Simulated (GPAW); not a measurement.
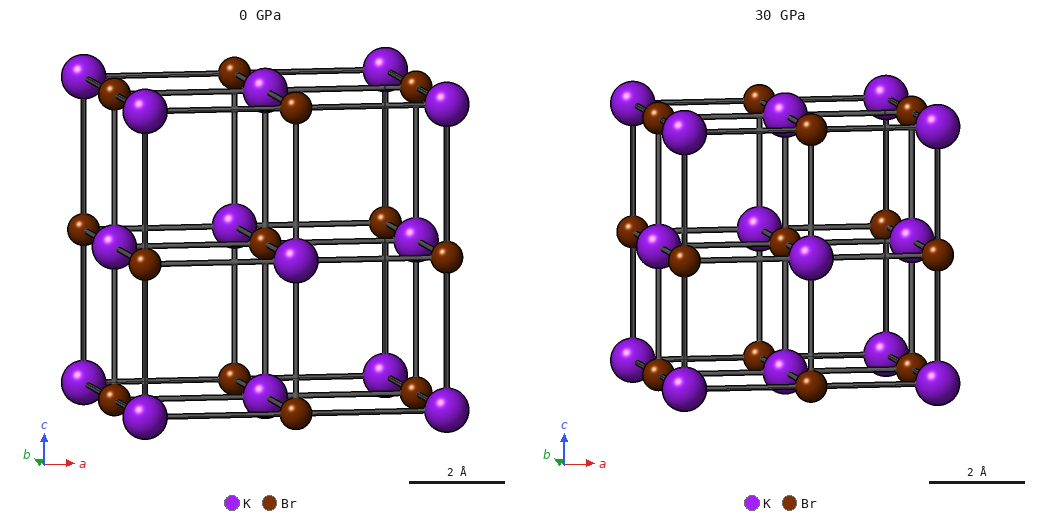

KBr, rock salt (NaCl type), space group Fm-3m (No. 225), relaxed (cell and atoms) under a series of hydrostatic pressures; the conventional cell is drawn at the lowest and the highest, to one scale (sticks follow a distance rule). The start was a structure as deposited in the Crystallography Open Database.

Alike in all runs: GPAW 26.7.0; functional PBEsol; potentials PAW data sets generated in the run's folder for this functional; cutoff 600 eV; k mesh 7 × 7 × 7 on the run's cell of 2 atoms; occupations fermi-dirac, width 0.05 eV; no spin polarisation; no spin-orbit coupling.

```tsv
pressure (GPa)	volume (Å³/atom)	a (Å)
0.0	35.065	6.546
1.9	31.819	6.338
5.0	28.814	6.131
10.0	?	?
19.9	22.689	5.662
30.0	20.728	5.494
```

Question: What equation of state do the given rows imply, and what volume does it predict for the missing row?

Answer: The fit gives V0 = 35.04 Å³/atom, B0 = 16 GPa and B0′ = 4.8, which puts the volume at 10.0 GPa at 25.91 Å³/atom. The run gave volume 25.903 Å³/atom; a 5.918 Å.

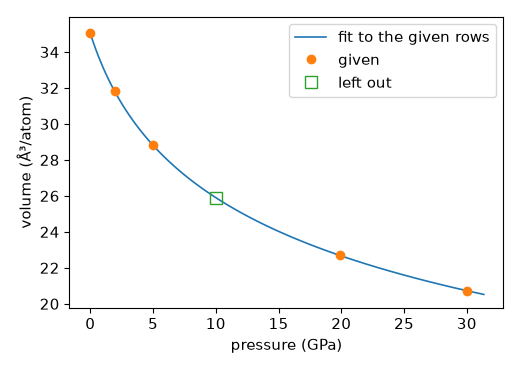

Volume against pressure, with the fit. The structure was kept in its own symmetry, so a change to another phase within this range wouldn't be seen. The gaps aren't listed, since this mesh can miss the band edges.

Caveat: later steps reuse the first step's grids.

Timing: 6 timed runs behind this (PBEsol cell relaxation; inputs of 2 atoms) needed 37 to 62 s of wall time each (median 53 s), on one thread of Arm Neoverse V2. The hosts were shared, so the times are rough.
